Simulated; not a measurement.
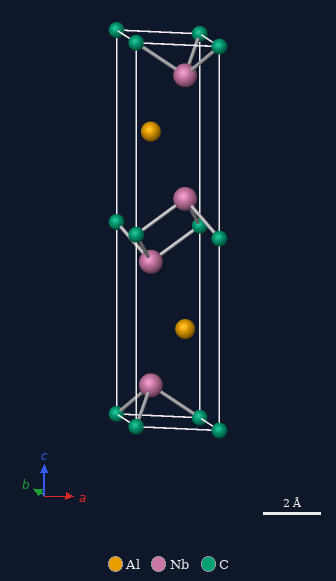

Normal modes of crystalline Nb₂AlC, space group P6₃/mmc (No. 194), at the zone centre. The picture is a ball-and-stick view of the cell of the calculation, seen slightly off an axis. Only the shorter bonds are drawn.

Level of theory: DFT LDA, scalar-relativistic, plane waves, PAW. (plane-wave cutoff 420 eV; k-point mesh 12 × 12 × 4; occupations fermi dirac; smearing width 0.15 eV; no spin polarisation)

The frequencies depend somewhat on the k-mesh and the smearing.

Which optical modes does it have, at what frequencies, and is it stable there?

Answer. The calculation's cell holds 8 atoms, so there are 21 optical modes, in 12 levels when close ones are counted together. No level is unstable.

| level | symmetry | frequency (cm⁻¹) | activity |
| --- | --- | --- | --- |
| 1 | E₂u | 85 | silent |
| 2 | B₂u | 126 | silent |
| 3 | E₂g | 151 | Raman-active |
| 4 | E₁u | 185 | infrared-active |
| 5 | E₁g | 190 | Raman-active |
| 6 | E₂g | 202 | Raman-active |
| 7 | B₁g | 231 | silent |
| 8 | A₁g | 276 | Raman-active |
| 9 | A₂u | 353 | infrared-active |
| 10 | B₁g | 355 | silent |
| 11 | two close modes | 646 | not assigned |
| 12 | 4-fold | 661 | not assigned |

In this calculation the crystal has no gap, so free carriers would screen its infrared response.

The displacement patterns (one member of each degenerate set), 6 of the levels:

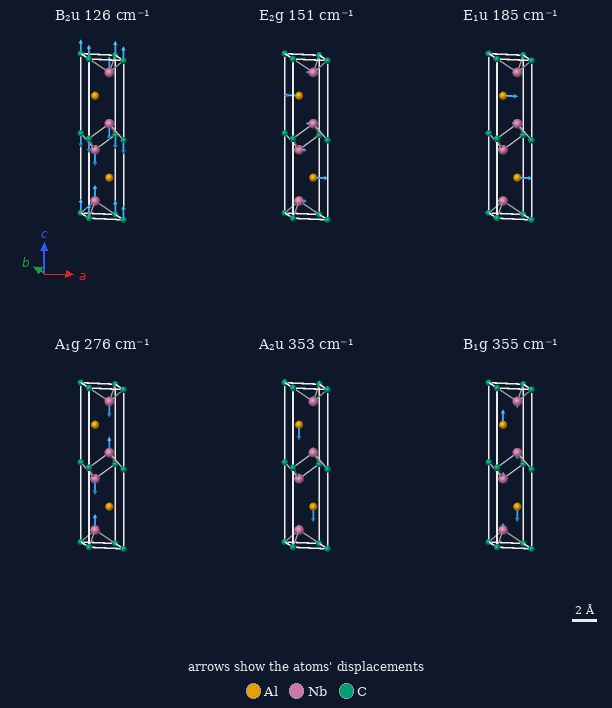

The LDA phonon run behind this needed 5 min of wall time on 2 threads of virtual AMD Turin (Zen 5), with a peak memory of 2.5 GiB. Command: `dft run input.yaml --threads 2 --pin off --max-ram 6144MiB --backend cpu --events-out ev --progress --plain --runs-dir out`. The host was shared, and the program was a development build.
